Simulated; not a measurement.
Run report: SnClF, geometry relaxation (part 1 of 2)

System: SnClF (Pnma, 12 atoms in the cell).
Method: DFT PBE, scalar-relativistic, plane waves, PAW, no spin polarisation.

The structure derives from an entry of the Crystallography Open Database. It belongs to a series of runs on one base structure; here: relaxed again at another level of theory. Figures and captions count atoms from 1; the log counts them from 0 in places.

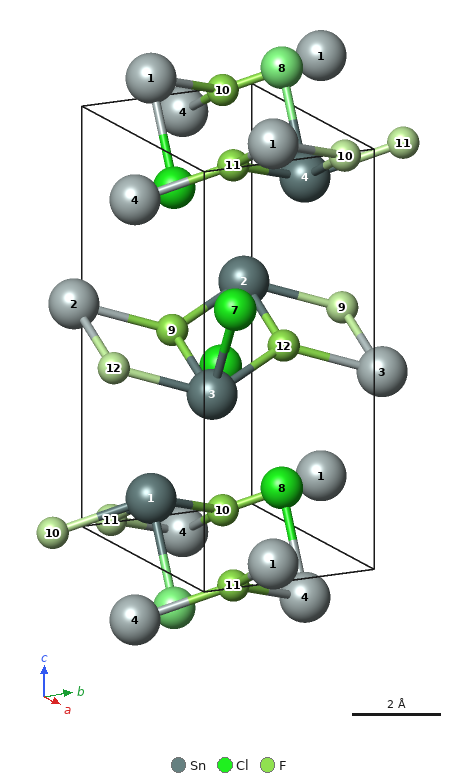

**Figure 1.** The structure as given in the input (ball-and-stick view of the cell of the calculation, seen at an oblique angle; neighbours outside the cell are drawn fainter; atoms are numbered from 1 in the order of the input).

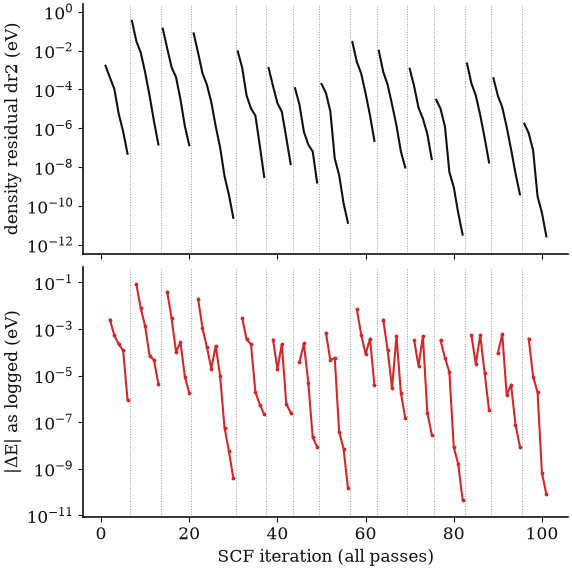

**Figure 2.** Convergence of the self-consistent field: density residual dr2 and size of the energy change against the SCF iteration. The dotted lines part the SCF passes of the relaxation: geometry steps, rejected trials and re-solves on a re-selected basis. The 15 passes take 6 to 10 iterations each, 101 in all.

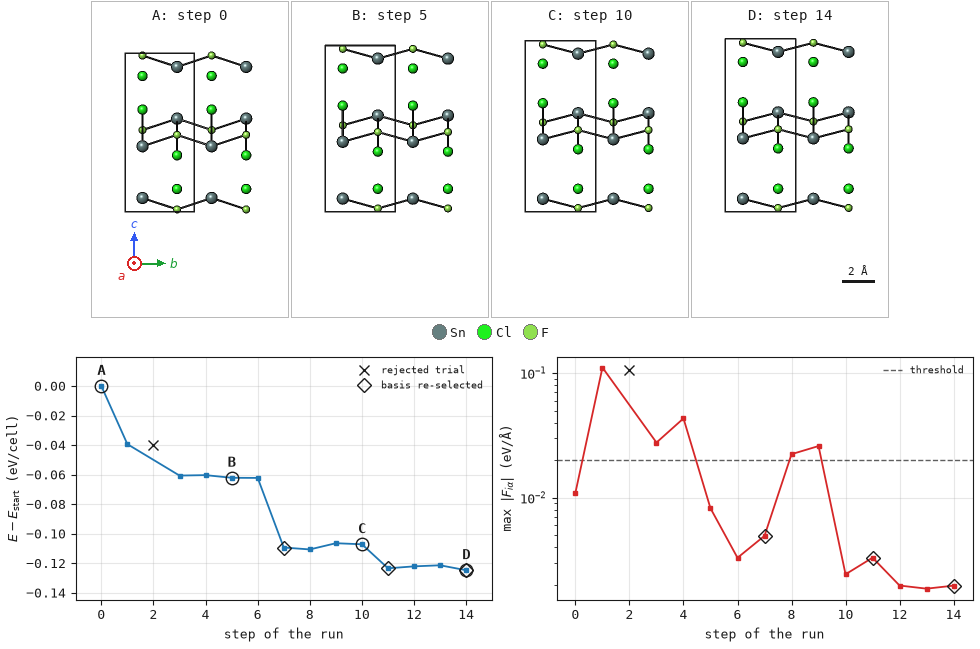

**Figure 3.** Frames of the relaxation (ball-and-stick view of the cell of the calculation, repeated 1 × 2 × 1, along the a axis) above the curves, on which the letters mark them (the first geometry is step 0 here and step 1 in the log).

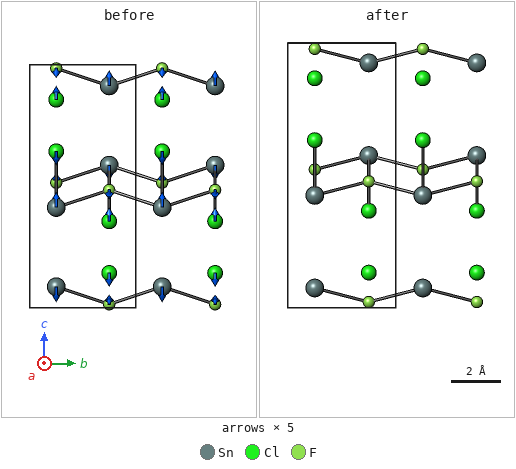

**Figure 4.** Before (left) and after (right) the relaxation, at one scale (ball-and-stick view of the cell of the calculation, repeated 1 × 2 × 1, along the a axis). The blue arrows give the displacements (without the part carried along by the change of the cell), magnified 5 times. After 11 geometry steps the energy has fallen by 0.121 eV per cell of the calculation. The largest force component goes from 0.011 to 0.002 eV/Å. Pressure: 1.36 GPa at the start and 0.01 GPa at the end. The line search rejected the trial step at point 2 (counted from 0) and went back. 2 further SCFs at an unchanged geometry re-selected the plane-wave basis for the new cell. The largest moves relative to the cell, 0.13 Å, are those of Sn1, Sn2, Sn3 and Sn4. Largest moves by element: Sn 0.13 Å, Cl 0.12 Å, F 0.09 Å. Cell: a 6.249 → 6.333 Å (+1.3 %), b 4.331 → 4.419 Å (+2.0 %), c 9.946 → 10.835 Å (+8.9 %). Volume +12.6 %. Distances before and after: Sn1–Cl5 2.584 → 2.546 Å, Sn1–F10 2.381 → 2.398 Å, Sn1–F11 2.281 → 2.275 Å. Among the angles that change: Cl6–Sn2–F9 82.1° → 85.9°, F9–Sn2–F9 130.9° → 134.3°, Sn3–F12–Sn3 130.9° → 134.3°. The space group stays Pnma (No. 62). The energy change given includes the shifts at the re-selections in mid-walk, which come without any move. A last SCF at the same geometry on a re-selected plane-wave basis shifts the energy by −3.4 meV per cell of the calculation. (Atoms are counted from 1 in the order of the input.)

The input and output of the run follow.

The input:
```yaml
crystal:
  lattice:
    - [6.2490020837, 0.0, 0.0]
    - [0.0, 4.3314040179, 0.0]
    - [0.0, 0.0, 9.9464891703]
  atoms:
    - { symbol: Sn, position: [0.2179427416, 0.25, 0.087142429] }
    - { symbol: Sn, position: [0.2820572584, 0.75, 0.587142429] }
    - { symbol: Sn, position: [0.7179427416, 0.25, 0.412857571] }
    - { symbol: Sn, position: [0.7820572584, 0.75, 0.912857571] }
    - { symbol: Cl, position: [0.4069033695, 0.25, 0.8561036694] }
    - { symbol: Cl, position: [0.0930966305, 0.75, 0.3561036694] }
    - { symbol: Cl, position: [0.9069033695, 0.25, 0.6438963306] }
    - { symbol: Cl, position: [0.5930966305, 0.75, 0.1438963306] }
    - { symbol: F, position: [0.3911870391, 0.25, 0.5150267329] }
    - { symbol: F, position: [0.1088129609, 0.75, 0.0150267329] }
    - { symbol: F, position: [0.8911870391, 0.25, 0.9849732671] }
    - { symbol: F, position: [0.6088129609, 0.75, 0.4849732671] }
basis:
  ecutwfc: 420
kpoints:
  mp_grid: { grid: [4, 4, 2] }
hamiltonian:
  xc: pbe
scf:
  occupations: { method: gaussian, width: 0.02 }
output:
  forces: true
  stress: true
  eigenvalues: true
relax:
  adjacent_minimum: "off"
  f_tol: 0.02
  max_steps: 50
  cell: { stress_tol: 0.03 }
```

Launch command:
```bash
dft run input.yaml --threads 2 --pin off --max-ram 5120MiB --backend cpu --events-out ev --progress --plain --runs-dir out
```

Output:
```
Engine: dft, x86_64-unknown-linux-gnu
Pseudopotentials: kind: paw
Pseudopotential: Sn, paw, valence charge 14, recommended cutoff 420 eV (normal), Sn.paw
Pseudopotential: Cl, paw, valence charge 7, recommended cutoff 420 eV (normal), Cl.paw
Pseudopotential: F, paw, valence charge 7, recommended cutoff 420 eV (normal), F.paw
Functional definition: PBE
  parameter kappa = 0.804
  parameter beta = 0.06672455060314922
  exchange = pbe_x(kappa = kappa, mu = beta*pi^2/3)
  correlation = pbe_c(beta = beta)
Crystal: 12 atoms, lattice volume = 269.221 Å³
Basis set: ecut = 420 eV, 5283 PW (Γ), exchange–correlation on 90×60×144 points (8 copies of the dense FFT grid, shifted against one another)
Bands: 68, of which v1, the nominal top of the filled ones, is band 56 counted from 1 (55 counted from 0)
Symmetry: 8 space group operations
Space group: Pnma (ITA 62), of the structure as read, at distance tolerance 6.5e-5 Å
k-points: 18 of 32
Non-local potential: Sn, projectors of the file, l = 0: 2, l = 1: 2, l = 2: 2, l = 3: 2
Non-local potential: Cl, projectors of the file, l = 0: 2, l = 1: 2, l = 2: 2
Non-local potential: F, projectors of the file, l = 0: 2, l = 1: 2, l = 2: 1
PAW form: soft (Blöchl's): semilocal exchange-correlation on the pseudo side does not see the compensation charge
PAW one-centre angular grid: Sn, 590 points (default); XC on 64 Gauss nodes
PAW one-centre angular grid: Cl, 110 points (default); XC on 64 Gauss nodes
PAW one-centre angular grid: F, 110 points (default); XC on 64 Gauss nodes
Initial density: superposition of atomic densities (neutral atoms: chi_scale 0, normalization atom), corrected by the library's trained network
Initial wavefunctions: pseudopotential atomic-orbital guess
Functional: x = pbe(κ = 0.804, μ = 0.2195149727645171), c = pbe(β = 0.06672455060314922)
SCF iter   1: F=—  HF=-31656.955932 eV  |F-HF|=—  |Δ(HF+E_count)|=         —  Δρ=1.09e-3  dr2=1.67e-3  ethr=1.77e-3  ⟨swp⟩=6.5  Hψ=4778  notcnv=0
preconditioner: auto → Resta (q_TF=auto, 2.357 Å⁻¹)  ε∞=3.1  [insulator: Δε(μ)=3.368 eV  Ē_g=16.417 eV  σ=0.020 eV  W_gap=1.00  n_scr=56 (ndim 8)  ℏωp=24.0 eV  f_vac=0.066  D(μ)=0.00/eV (n_scr^D=0)  ε∞_Penn≈3.1]
SCF iter   2: F=—  HF=-31656.958494 eV  |F-HF|=—  |Δ(HF+E_count)|=   2.56e-3  Δρ=5.74e-4  dr2=4.15e-4  ethr=1.49e-6  ⟨swp⟩=3.0  Hψ=2578  notcnv=0  defer=98
SCF iter   3: F=—  HF=-31656.959029 eV  |F-HF|=—  |Δ(HF+E_count)|=   5.35e-4  Δρ=2.96e-4  dr2=1.07e-4  ethr=3.70e-7  ⟨swp⟩=2.0  Hψ=2110  notcnv=0  defer=98
SCF iter   4: F=—  HF=-31656.959252 eV  |F-HF|=—  |Δ(HF+E_count)|=   2.23e-4  Δρ=4.61e-5  dr2=5.51e-6  ethr=9.54e-8  ⟨swp⟩=2.0  Hψ=1656  notcnv=0  defer=98
SCF iter   5: F=—  HF=-31656.959130 eV  |F-HF|=—  |Δ(HF+E_count)|=   1.22e-4  Δρ=1.73e-5  dr2=6.84e-7  ethr=4.92e-9  ⟨swp⟩=2.0  Hψ=1608  notcnv=0  defer=98
SCF iter   6: F=-31656.959131 eV  HF=-31656.959131 eV  |F-HF|=4.64e-8  |Δ(HF+E_count)|=   9.14e-7  Δρ=3.88e-6  dr2=4.85e-8  ethr=8.93e-11  ⟨swp⟩=9.9  Hψ=5974  notcnv=0
SCF 1 converged in 6 iterations: F = -31656.959131 eV  dr2 = 4.85e-8
  greatest PAW one-centre occupation: 0.993 electrons in one spin orbital (limit 2), on the Sn atom at site 3 (counted from 0), in its partial waves of l = 2
relax step   1: F+E_penalty+E_count = -31656.95913126 eV  Δ(F+E_penalty+E_count) = +0.000e0 eV  max|allowed force component| = 1.099e-2 eV/Å  Δτ_max = 0.0000 Å  P = +1.363 GPa  Ω = 269.221 Å³  (6 SCF iters, dr2 threshold 1.00e-7 eV, accepted)
Crystal: 12 atoms, lattice volume = 293.430 Å³
Basis set: ecut = 420 eV, 5741 PW (Γ), exchange–correlation on 90×60×144 points (8 copies of the dense FFT grid, shifted against one another)
Initial density: handed on by an earlier stage of this run
Initial wavefunctions: those handed on with the density
iter 1 solved again at ethr=3.03e-4 eV; its pass at ethr=3.10e-3 eV (dr2=3.39e-1 eV) is discarded
SCF iter   1: F=—  HF=-31657.092536 eV  |F-HF|=—  |Δ(HF+E_count)|=         —  Δρ=8.60e-3  dr2=3.37e-1  ethr=3.03e-4  ⟨swp⟩=1.8  Hψ=6625  notcnv=0
preconditioner: auto → Resta (q_TF=auto, 2.324 Å⁻¹)  ε∞=3.0  [insulator: Δε(μ)=3.523 eV  Ē_g=16.315 eV  σ=0.020 eV  W_gap=1.00  n_scr=64 (ndim 8)  ℏωp=22.9 eV  f_vac=0.114  D(μ)=0.00/eV (n_scr^D=0)  ε∞_Penn≈3.0]
SCF iter   2: F=—  HF=-31657.007423 eV  |F-HF|=—  |Δ(HF+E_count)|=   8.51e-2  Δρ=4.04e-3  dr2=3.07e-2  ethr=3.01e-4  ⟨swp⟩=3.0  Hψ=2376  notcnv=0
SCF iter   3: F=—  HF=-31656.999697 eV  |F-HF|=—  |Δ(HF+E_count)|=   7.73e-3  Δρ=1.38e-3  dr2=7.88e-3  ethr=2.75e-5  ⟨swp⟩=2.0  Hψ=2526  notcnv=0  defer=120
SCF iter   4: F=—  HF=-31656.998391 eV  |F-HF|=—  |Δ(HF+E_count)|=   1.31e-3  Δρ=4.98e-4  dr2=7.43e-4  ethr=7.04e-6  ⟨swp⟩=2.0  Hψ=1650  notcnv=0  defer=120
SCF iter   5: F=—  HF=-31656.998463 eV  |F-HF|=—  |Δ(HF+E_count)|=   7.24e-5  Δρ=1.21e-4  dr2=4.78e-5  ethr=6.63e-7  ⟨swp⟩=2.1  Hψ=1662  notcnv=0  defer=120
SCF iter   6: F=—  HF=-31656.998509 eV  |F-HF|=—  |Δ(HF+E_count)|=   4.59e-5  Δρ=2.69e-5  dr2=2.29e-6  ethr=4.27e-8  ⟨swp⟩=2.0  Hψ=1852  notcnv=0  defer=120
SCF iter   7: F=-31656.998513 eV  HF=-31656.998513 eV  |F-HF|=9.19e-8  |Δ(HF+E_count)|=   4.34e-6  Δρ=7.83e-6  dr2=1.46e-7  ethr=1.07e-9  ⟨swp⟩=10.2  Hψ=5793  notcnv=0
SCF 2 converged in 7 iterations: F = -31656.998513 eV  dr2 = 1.46e-7
[... from here on the iterations of each SCF are left out, up to the last one ...]
relax step   2: F+E_penalty+E_count = -31656.99851344 eV  Δ(F+E_penalty+E_count) = -3.938e-2 eV  max|allowed force component| = 1.108e-1 eV/Å  Δτ_max = 0.0744 Å  P = -0.520 GPa  Ω = 293.430 Å³  energy of the carried Pulay correction = -3.008e-2 eV  (7 SCF iters, dr2 threshold 1.20e-6 eV, accepted)
Crystal: 12 atoms, lattice volume = 291.859 Å³
preconditioner: auto → Resta (q_TF=auto, 2.326 Å⁻¹)  ε∞=3.0  [insulator: Δε(μ)=3.547 eV  Ē_g=16.304 eV  σ=0.020 eV  W_gap=1.00  n_scr=64 (ndim 8)  ℏωp=23.0 eV  f_vac=0.104  D(μ)=0.00/eV (n_scr^D=0)  ε∞_Penn≈3.0]
SCF 3 converged in 7 iterations: F = -31656.998934 eV  dr2 = 1.34e-7
relax step   3: F+E_penalty+E_count = -31656.99893416 eV  Δ(F+E_penalty+E_count) = -4.207e-4 eV  max|allowed force component| = 1.059e-1 eV/Å  Δτ_max = 0.0703 Å  P = -0.169 GPa  Ω = 291.859 Å³  energy of the carried Pulay correction = -2.813e-2 eV  (7 SCF iters, dr2 threshold 9.63e-7 eV, rejected (line search))
Crystal: 12 atoms, lattice volume = 290.414 Å³
Basis set: ecut = 420 eV, 5681 PW (Γ), exchange–correlation on 90×60×144 points (8 copies of the dense FFT grid, shifted against one another)
preconditioner: auto → Resta (q_TF=auto, 2.328 Å⁻¹)  ε∞=3.0  [insulator: Δε(μ)=3.565 eV  Ē_g=16.298 eV  σ=0.020 eV  W_gap=1.00  n_scr=64 (ndim 8)  ℏωp=23.1 eV  f_vac=0.099  D(μ)=0.00/eV (n_scr^D=0)  ε∞_Penn≈3.0]
SCF 4 converged in 10 iterations: F = -31657.019774 eV  dr2 = 2.44e-11
relax step   4: F+E_penalty+E_count = -31657.01977354 eV  Δ(F+E_penalty+E_count) = -2.126e-2 eV  max|allowed force component| = 2.772e-2 eV/Å  Δτ_max = 0.0351 Å  P = -0.098 GPa  Ω = 290.414 Å³  energy of the carried Pulay correction = -2.642e-2 eV  (10 SCF iters, accepted)
Crystal: 12 atoms, lattice volume = 291.286 Å³
Basis set: ecut = 420 eV, 5689 PW (Γ), exchange–correlation on 90×60×144 points (8 copies of the dense FFT grid, shifted against one another)
preconditioner: auto → Resta (q_TF=auto, 2.327 Å⁻¹)  ε∞=3.0  [insulator: Δε(μ)=3.586 eV  Ē_g=16.335 eV  σ=0.020 eV  W_gap=1.00  n_scr=64 (ndim 8)  ℏωp=23.0 eV  f_vac=0.102  D(μ)=0.00/eV (n_scr^D=0)  ε∞_Penn≈3.0]
SCF 5 converged in 7 iterations: F = -31657.019479 eV  dr2 = 3.13e-9
relax step   5: F+E_penalty+E_count = -31657.01947916 eV  Δ(F+E_penalty+E_count) = +2.944e-4 eV  max|allowed force component| = 4.331e-2 eV/Å  Δτ_max = 0.0212 Å  P = +0.007 GPa  Ω = 291.286 Å³  energy of the carried Pulay correction = -2.750e-2 eV  (7 SCF iters, dr2 threshold 8.05e-8 eV, accepted)
Crystal: 12 atoms, lattice volume = 290.654 Å³
preconditioner: auto → Resta (q_TF=auto, 2.327 Å⁻¹)  ε∞=3.0  [insulator: Δε(μ)=3.576 eV  Ē_g=16.324 eV  σ=0.020 eV  W_gap=1.00  n_scr=64 (ndim 8)  ℏωp=23.1 eV  f_vac=0.100  D(μ)=0.00/eV (n_scr^D=0)  ε∞_Penn≈3.0]
SCF 6 converged in 6 iterations: F = -31657.021281 eV  dr2 = 1.42e-8
relax step   6: F+E_penalty+E_count = -31657.02128102 eV  Δ(F+E_penalty+E_count) = -1.802e-3 eV  max|allowed force component| = 8.229e-3 eV/Å  Δτ_max = 0.0075 Å  P = +0.015 GPa  Ω = 290.654 Å³  energy of the carried Pulay correction = -2.672e-2 eV  (6 SCF iters, dr2 threshold 1.17e-7 eV, accepted)
Crystal: 12 atoms, lattice volume = 290.650 Å³
preconditioner: auto → Resta (q_TF=auto, 2.327 Å⁻¹)  ε∞=3.0  [insulator: Δε(μ)=3.578 eV  Ē_g=16.324 eV  σ=0.020 eV  W_gap=1.00  n_scr=64 (ndim 8)  ℏωp=23.1 eV  f_vac=0.101  D(μ)=0.00/eV (n_scr^D=0)  ε∞_Penn≈3.0]
SCF 7 converged in 6 iterations: F = -31657.021367 eV  dr2 = 1.60e-9
relax step   7: F+E_penalty+E_count = -31657.02136692 eV  Δ(F+E_penalty+E_count) = -8.590e-5 eV  max|allowed force component| = 3.298e-3 eV/Å  Δτ_max = 0.0022 Å  P = -0.003 GPa  Ω = 290.650 Å³  energy of the carried Pulay correction = -2.671e-2 eV  (6 SCF iters, dr2 threshold 4.39e-9 eV, accepted)
Initial wavefunctions: pseudopotential atomic-orbital guess (no wavefunctions were taken with the density)
SCF 8 converged in 7 iterations: F = -31657.068482 eV  dr2 = 1.35e-11
relax step   8: F+E_penalty+E_count = -31657.06848223 eV  Δ(F+E_penalty+E_count) = -4.712e-2 eV  max|allowed force component| = 4.948e-3 eV/Å  Δτ_max = 0.0000 Å  P = +0.268 GPa  Ω = 290.650 Å³  stress off target by 3.96e-1 GPa  SCF on the basis re-selected at this cell (its energy is not comparable with the rows above)  (7 SCF iters)
basis re-selected at this cell: Δ(F+E_penalty+E_count) = -4.712e-2 eV, ΔP = +0.271 GPa vs the last step (what re-selecting the basis moved, of the pressure what is left beyond the Pulay correction that the steps carried, after the strain that the cell walked since its last selection, with what the two solves' SCF thresholds leave and, on support functions, any second-order correction that the steps lacked; it is no measure of the basis error at this ecutwfc). This SCF's stress stands 3.96e-1 GPa from its target on what of the cell is left free (relax.cell.stress_tol is 3.00e-2 GPa) and its largest allowed force component is 4.95e-3 eV/Å (relax.f_tol is 2.00e-2 eV/Å): not within both, so this SCF does not close the relaxation
Crystal: 12 atoms, lattice volume = 297.084 Å³
Basis set: ecut = 420 eV, 5849 PW (Γ), exchange–correlation on 90×60×144 points (8 copies of the dense FFT grid, shifted against one another)
preconditioner: auto → Resta (q_TF=auto, 2.319 Å⁻¹)  ε∞=3.0  [insulator: Δε(μ)=3.637 eV  Ē_g=16.311 eV  σ=0.020 eV  W_gap=1.00  n_scr=64 (ndim 8)  ℏωp=22.8 eV  f_vac=0.116  D(μ)=0.00/eV (n_scr^D=0)  ε∞_Penn≈3.0]
SCF 9 converged in 6 iterations: F = -31657.069779 eV  dr2 = 2.23e-7
relax step   9: F+E_penalty+E_count = -31657.06977895 eV  Δ(F+E_penalty+E_count) = -1.297e-3 eV  max|allowed force component| = 2.236e-2 eV/Å  Δτ_max = 0.0219 Å  P = +0.011 GPa  Ω = 297.084 Å³  energy of the carried Pulay correction = -8.375e-3 eV  (6 SCF iters, dr2 threshold 3.91e-7 eV, accepted)
Crystal: 12 atoms, lattice volume = 300.868 Å³
Basis set: ecut = 420 eV, 5913 PW (Γ), exchange–correlation on 90×60×144 points (8 copies of the dense FFT grid, shifted against one another)
preconditioner: auto → Resta (q_TF=auto, 2.314 Å⁻¹)  ε∞=2.9  [insulator: Δε(μ)=3.665 eV  Ē_g=16.315 eV  σ=0.020 eV  W_gap=1.00  n_scr=64 (ndim 8)  ℏωp=22.7 eV  f_vac=0.125  D(μ)=0.00/eV (n_scr^D=0)  ε∞_Penn≈2.9]
SCF 10 converged in 7 iterations: F = -31657.065570 eV  dr2 = 9.53e-9
relax step  10: F+E_penalty+E_count = -31657.06556990 eV  Δ(F+E_penalty+E_count) = +4.209e-3 eV  max|allowed force component| = 2.598e-2 eV/Å  Δτ_max = 0.0177 Å  P = +0.055 GPa  Ω = 300.868 Å³  energy of the carried Pulay correction = -1.406e-2 eV  (7 SCF iters, dr2 threshold 3.13e-8 eV, accepted)
Crystal: 12 atoms, lattice volume = 300.656 Å³
Basis set: ecut = 420 eV, 5909 PW (Γ), exchange–correlation on 90×60×144 points (8 copies of the dense FFT grid, shifted against one another)
preconditioner: auto → Resta (q_TF=auto, 2.314 Å⁻¹)  ε∞=2.9  [insulator: Δε(μ)=3.669 eV  Ē_g=16.296 eV  σ=0.020 eV  W_gap=1.00  n_scr=64 (ndim 8)  ℏωp=22.7 eV  f_vac=0.122  D(μ)=0.00/eV (n_scr^D=0)  ε∞_Penn≈2.9]
SCF 11 converged in 6 iterations: F = -31657.066293 eV  dr2 = 2.61e-8
relax step  11: F+E_penalty+E_count = -31657.06629275 eV  Δ(F+E_penalty+E_count) = -7.228e-4 eV  max|allowed force component| = 2.430e-3 eV/Å  Δτ_max = 0.0070 Å  P = -0.010 GPa  Ω = 300.656 Å³  energy of the carried Pulay correction = -1.371e-2 eV  (6 SCF iters, dr2 threshold 4.22e-8 eV, accepted)
preconditioner: auto → Resta (q_TF=auto, 2.314 Å⁻¹)  ε∞=2.9  [insulator: Δε(μ)=3.667 eV  Ē_g=16.299 eV  σ=0.020 eV  W_gap=1.00  n_scr=64 (ndim 8)  ℏωp=22.7 eV  f_vac=0.122  D(μ)=0.00/eV (n_scr^D=0)  ε∞_Penn≈2.9]
SCF 12 converged in 7 iterations: F = -31657.082550 eV  dr2 = 3.35e-12
```

Timing: the PBE cell relaxation behind this (12 atoms in its input) took 79 s on 2 threads of Intel Xeon 6975P-C (Granite Rapids), with a peak memory of 0.78 GiB. The host was shared, so the time is rough. The program was a development build.
